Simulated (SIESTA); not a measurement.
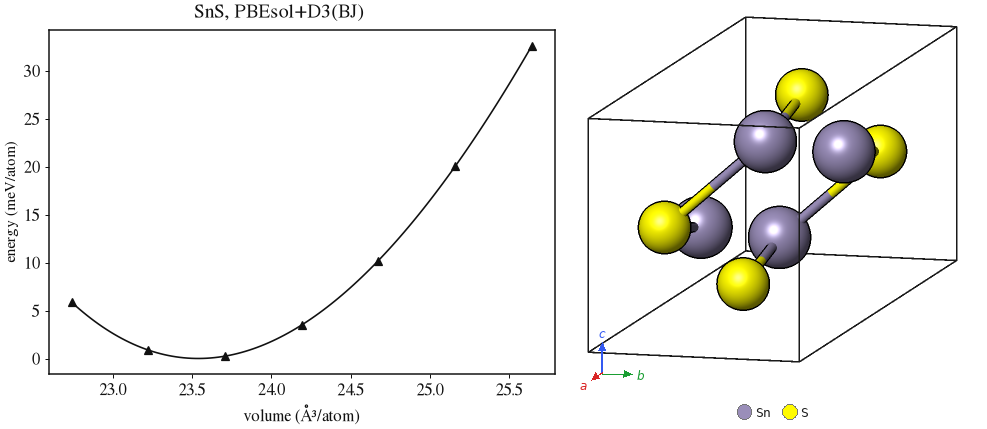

The picture above shows the energy against volume for SnS, space group Pnma (No. 62). The conventional cell is drawn beside the plot.

Cell as given: a = 11.200 Å, b = 3.987 Å, c = 4.334 Å, α = 90.00°, β = 90.00°, γ = 90.00°; 8 atoms.

Method: DFT in numerical atomic orbitals with pseudopotentials, no spin polarisation; energies at scaled volumes of the given cell, shape and fractions fixed, counted from the fit's minimum, third-order Birch-Murnaghan fit (SIESTA 5.4.2). Level: PBEsol with D3(BJ).

| setting | value |
| --- | --- |
| k mesh | 3×7×6 |
| occupations | Fermi–Dirac |
| smearing width | 0.05 eV |
| potentials | PseudoDojo 0.4 standard, converted to PSML, two zetas on semicore shells |
| program settings | basis DZP, mesh cutoff 500 Ry |

> Give the fitted equation-of-state parameters.

A third-order Birch–Murnaghan fit gives V0 = 23.54 Å³/atom, B0 = 65.1 GPa and B′ = 4.5.

Keep in mind: shape and atomic fractions are frozen while scaling, which makes layered, chain and framework solids too stiff.

The computed values:

```csv
volume (Å³/atom),energy (meV/atom)
22.74,5.87
23.22,0.88
23.71,0.25
24.19,3.49
24.68,10.20
25.16,20.08
25.64,32.62
```

Run time: the PBEsol+D3(BJ) equation of state behind this (8 atoms in its input) took 7.7 min of wall time on one thread of Intel Xeon 6975P-C (Granite Rapids). The host was shared, so the time is rough.
